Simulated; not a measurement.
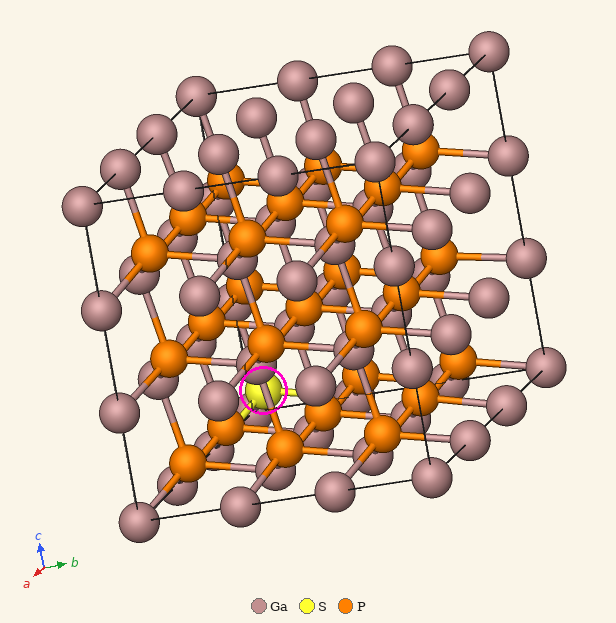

Drawn in the ball-and-stick manner and seen slightly off an axis. The simulation cell is outlined; an atom on or near a face, edge or corner is repeated at each equivalent position.

Unit-cell dimensions: a = 11.56 Å, b = 11.56 Å, c = 11.56 Å, α = 60.00°, β = 60.00°, γ = 60.00°.

The composition is Ga27P26S.

To which lattice type does it belong?

Face-centred cubic.

Describe the environment of the P atoms.

Four Ga in a tetrahedral arrangement at about 2.3 Å.

Describe the bonded network.

The bonds build a three-dimensional framework.

The cell started as a structure as deposited in the Crystallography Open Database, repeated into a supercell with a point defect put in. The atoms were relaxed in a fixed cell with the program, DFT, PBE, plane-wave PAW, scalar-relativistic, frozen cores.

The run behind this (54 atoms in its input) took 2.1 min of wall time on 4 threads of Intel Xeon Platinum 8488C (Sapphire Rapids), with a peak memory of 6.4 GiB. The host was shared with other jobs. The program was a development build.
